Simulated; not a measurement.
## Geometry relaxation of Hf (part 2 of 2)

Continued. System: Hf (P6₃/mmc, 2 atoms in the cell). Method: DFT r2SCAN, scalar-relativistic, plane waves, PAW, no spin polarisation; cutoff 500 eV, 18×18×8 k-mesh, Gaussian smearing of 0.1 eV. The structure was made by swapping elements on the sites of another compound; it need not be a known phase. It belongs to a series of runs on one base structure; here: Ti -> Hf on all its sites, cell and atoms relaxed.

Geometry of the input (Å; fractional positions):
```
3.1926  0.0000  0.0000
-1.5963  2.7648  0.0000
0.0000  0.0000  5.0813
Hf 0.3333  0.6667  0.2500
Hf 0.6667  0.3333  0.7500
```

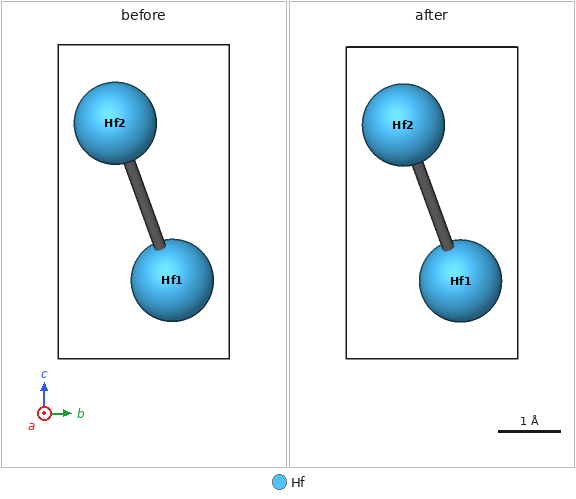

*Before (left) and after (right) the relaxation, at one scale (ball-and-stick view of the cell of the calculation, along the a axis).*

No atom moves by more than 0.005 Å relative to the cell. The volume changes by −0.3 %, with a = b 3.193 → 3.199 Å (+0.2 %), c 5.081 → 5.044 Å (−0.7 %). Among the contacts that change: Hf1–Hf2 3.139 → 3.126 Å, Hf1–Hf1 3.193 → 3.199 Å. The space group stays P6_3/mmc (No. 194). The energy falls by 0.7 meV per atom in 2 geometry steps. All forces vanish by symmetry, so only the cell relaxes. The pressure goes from −0.40 to −0.04 GPa. A last SCF at the same geometry on a re-selected plane-wave basis shifts the energy by +0.0 meV per atom. (Atoms are counted from 1 in the order of the input.)

```
basis re-selected at this cell: Δ(F+E_penalty+E_count) = +1.407e-5 eV, ΔP = +0.000 GPa vs the last step (what re-selecting the basis moved, of the pressure what is left beyond the Pulay correction that the steps carried, after the strain that the cell walked since its last selection, with what the two solves' SCF thresholds leave and, on support functions, any second-order correction that the steps lacked; it is no measure of the basis error at this ecutwfc). This SCF's stress stands 3.98e-2 GPa from its target on what of the cell is left free (relax.cell.stress_tol is 1.00e-1 GPa) and its largest allowed force component is 2.73e-16 eV/Å (relax.f_tol is 1.00e-2 eV/Å): within both
SCF converged after 6 iterations
Free energy (F): -31466.127376 eV
Harris-Foulkes:  -31466.127376 eV  (|F-HF|=7.28e-12)
Internal energy: -31466.121043 eV  (E = F + TS)
E sigma→0 (E₀):  -31466.124210 eV
Entropy (-TS):   -0.006333 eV (-3.166 meV/atom)
Fermi energy:    19.855464 eV
--- Per-component energies (eV) ---
  E_band       = 41.314308
  E_kinetic    = 848.780508
  E_local      = -10144.235234  (includes V_loc(G=0)·N_el)
  E_nonlocal   = -2497.478972
  E_hartree    = 4775.407611
  E_xc         = -566.718710
  E_vxc        = -586.545599  (∫ρ·V_xc dr)
  E_paw        = -13904.436131  (= ΣΔE_a)
  E_vpaw       = 2841.058431  (= ΣTr[D̂ρ^β])
  E_aug_tail   = -0.000002  (compensation charges beyond the density's cutoff)
  E_vtau       = 28.919882  (kinetic-family band-sum trace: ∫τ·v_τ [+ j·A + Jᵃ·Aᵃ] dr)
  E_ewald      = -9978.083157
  E_core_change = 0.643044  (= ΣΔE_core)
  E_smearing   = -0.006333  (= −TS)
  E_closure    = 0.000000  (closes the sum)
  Σ components = -31466.127376   (vs F -31466.127376, Δ=0.00e0)
--- Forces (eV/Å), atoms counted from 1 ---
  atom   1  Hf    -0.00000000     0.00000000    -0.00000000
  atom   2  Hf     0.00000000    -0.00000000     0.00000000
  max |Σ_I F_I| component: 4.63e-17 eV/Å
--- Stress (GPa, compression-positive) ---
       -0.038995       0.000000      -0.000000
        0.000000      -0.038995       0.000000
       -0.000000       0.000000      -0.039840
  P = ⅓ Tr σ = -0.0393 GPa (-0.393 kbar)
--- Band table (eV; the first three rows and the last of 185) ---
  k-point 0: bands = ["-43.8445", "-43.7662", "-12.3539", "-11.5783", "-11.5783", "-11.4453", "-11.4453", "-11.4425", "7.7227", "7.7595", "7.7632", "7.7632", "7.7642", "7.7642", "7.7669", "7.7768", "7.7768", "7.7817", "7.8033", "7.8033", "7.8462", "7.8500", "12.1023", "16.0021", "20.3260", "21.1575", "21.1575", "21.4997", "22.0401", "22.0401", "22.7403", "22.7403"]
  k-point 1: bands = ["-43.8415", "-43.7692", "-12.3214", "-11.5733", "-11.5733", "-11.4797", "-11.4504", "-11.4504", "7.7231", "7.7537", "7.7537", "7.7614", "7.7628", "7.7718", "7.7718", "7.7759", "7.7759", "7.7831", "7.8065", "7.8065", "7.8464", "7.8498", "12.2530", "15.9185", "20.1396", "21.0744", "21.0744", "21.3589", "21.9128", "21.9128", "22.9843", "22.9843"]
  k-point 2: bands = ["-43.8331", "-43.7777", "-12.2282", "-11.5845", "-11.5590", "-11.5590", "-11.4649", "-11.4649", "7.7250", "7.7471", "7.7471", "7.7541", "7.7621", "7.7621", "7.7663", "7.7841", "7.7886", "7.7886", "7.8109", "7.8109", "7.8468", "7.8494", "12.6893", "15.6053", "19.8253", "20.9541", "20.9541", "20.9803", "21.6155", "21.6155", "23.5674", "23.5674"]
  k-point 184: bands = ["-43.7620", "-43.7620", "-12.1422", "-12.1422", "-11.9144", "-11.9144", "-11.5826", "-11.5826", "7.7597", "7.7597", "7.7615", "7.7615", "7.7739", "7.7739", "7.7799", "7.7799", "7.7815", "7.7815", "7.7850", "7.7850", "7.8263", "7.8263", "18.1004", "18.1004", "18.2710", "18.2710", "19.5239", "19.5239", "22.6333", "22.6333", "25.1795", "25.1795"]
--- Relaxed structure (3 steps of the walk, 3 accepted, 1 SCFs on fresh bases) ---
  F+E_penalty+E_count = -31466.12737609 eV   max|allowed force component| = 2.729e-16 eV/Å   (the final SCF, on the basis selected at the relaxed cell)
  cell:  # Å, volume = 44.7111 Å³
    - [3.1992083053585643, 2.8927688597844213e-11, -3.073489727738621e-19]
    - [-1.599604152704334, 2.7705956644242162, 1.5367448638933722e-19]
    - [-4.891802658464228e-19, -1.1017465728495611e-33, 5.044283121209056]
  atoms:
    - { symbol: Hf, position: [0.3333333333333334, 0.6666666666666669, 0.25] }
    - { symbol: Hf, position: [0.6666666666666666, 0.3333333333333334, 0.7500000000000001] }
```

Trajectory as extended XYZ (Å, eV, eV/Å), 4 frames, from step=1 to step=4
```
2
Lattice="3.1926 0.0000 0.0000 -1.5963 2.7648 0.0000 0.0000 0.0000 5.0813" Properties=species:S:1:pos:R:3:forces:R:3 step=1 energy=-31466.12603 pressure_GPa=-0.40
Hf    0.0000    1.8432    1.2703    0.0000   0.0000   0.0000
Hf    1.5963    0.9216    3.8110    0.0000   0.0000   0.0000
2
Lattice="3.1982 0.0000 0.0000 -1.5991 2.7697 0.0000 0.0000 0.0000 5.0193" Properties=species:S:1:pos:R:3:forces:R:3 step=2 energy=-31466.12668 pressure_GPa=0.60
Hf    0.0000    1.8465    1.2548    0.0000   0.0000   0.0000
Hf    1.5991    0.9232    3.7645    0.0000   0.0000   0.0000
2
Lattice="3.1992 0.0000 0.0000 -1.5996 2.7706 0.0000 0.0000 0.0000 5.0443" Properties=species:S:1:pos:R:3:forces:R:3 step=3 energy=-31466.12739 pressure_GPa=-0.04
Hf    0.0000    1.8471    1.2611    0.0000   0.0000   0.0000
Hf    1.5996    0.9235    3.7832    0.0000   0.0000   0.0000
2
Lattice="3.1992 0.0000 0.0000 -1.5996 2.7706 0.0000 0.0000 0.0000 5.0443" Properties=species:S:1:pos:R:3:forces:R:3 step=4 energy=-31466.12738 pressure_GPa=-0.04
Hf    0.0000    1.8471    1.2611    0.0000   0.0000   0.0000
Hf    1.5996    0.9235    3.7832    0.0000   0.0000   0.0000
```

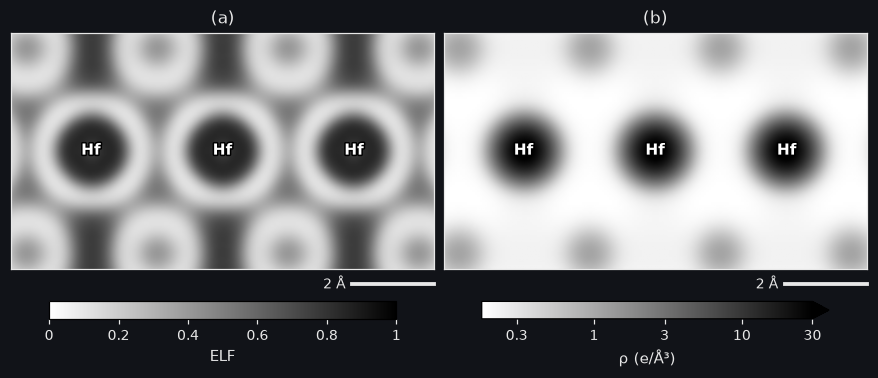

*(a) ELF; (b) valence electron density on the (100) plane of the conventional cell.*

The section cuts through Hf sites. Hf–Hf (3.20 Å): ρ is about 0.19 e/Å³ halfway; the ELF is about 0.30 at the midpoint; no shared electron pair. Away from the nuclei the density in this plane falls to 0.17 e/Å³ at its lowest. The strong features right at Hf lie inside the PAW spheres (semicore, d or f shells) and say nothing about bonding. The fields are those of the smooth PAW valence density.

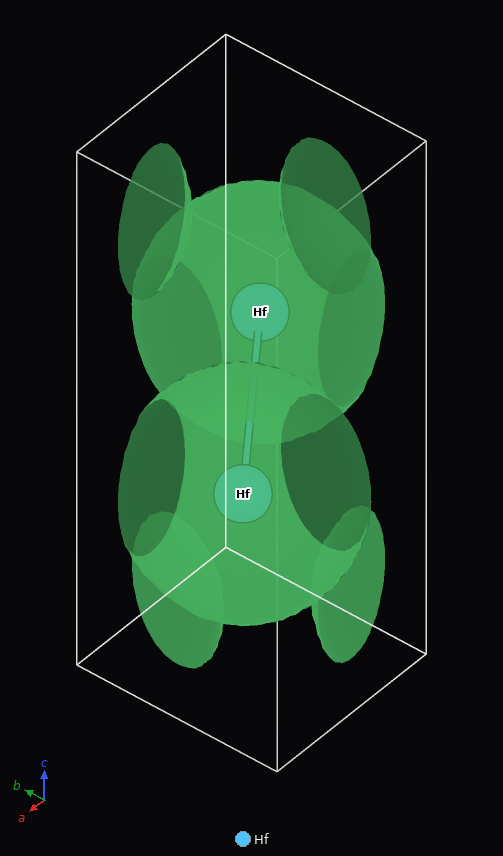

*Isosurface of the valence charge density (pseudo) at 0.3 e/Å³ (green), seen at an oblique angle. Sticks mark near contacts. The outline is the cell set on symmetry axes.*

At this value the density breaks into separate islands; it holds about 90 % of the electrons treated as valence (semicore included). It is pinched off along the Hf–Hf (3.13 Å) and Hf–Hf (3.20 Å) contacts. On the grid the lowest density along these lines, outside the cores, is 0.19 e/Å³ (Hf–Hf, 3.13 Å) and 0.19 e/Å³ (Hf–Hf, 3.20 Å).

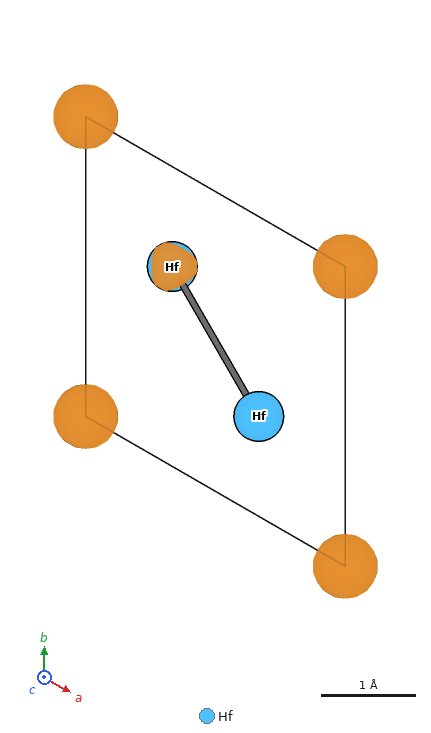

*Isosurface of the ELF at 0.7 (orange), seen along the c axis. Core shells and regions of very low density are left out. Sticks mark near contacts. The outline is the cell set on symmetry axes.*

Values along some short contacts: Hf–Hf (3.13 Å): the ELF is about 0.20 at the midpoint; no shared electron pair. Hf–Hf (3.20 Å): the ELF is about 0.30 at the midpoint (no localised pair between them).

A run of the r2SCAN cell relaxation behind this (2 atoms in its input) took 2.2 min (wall time) on one thread of virtual AMD Turin (Zen 5), with a peak memory of 0.69 GiB. Command: `dft run input.yaml --threads 1 --pin off --max-ram 2560MiB --backend cpu --events-out ev --progress --plain --runs-dir out`. The host was shared with other jobs. The program was a development build.
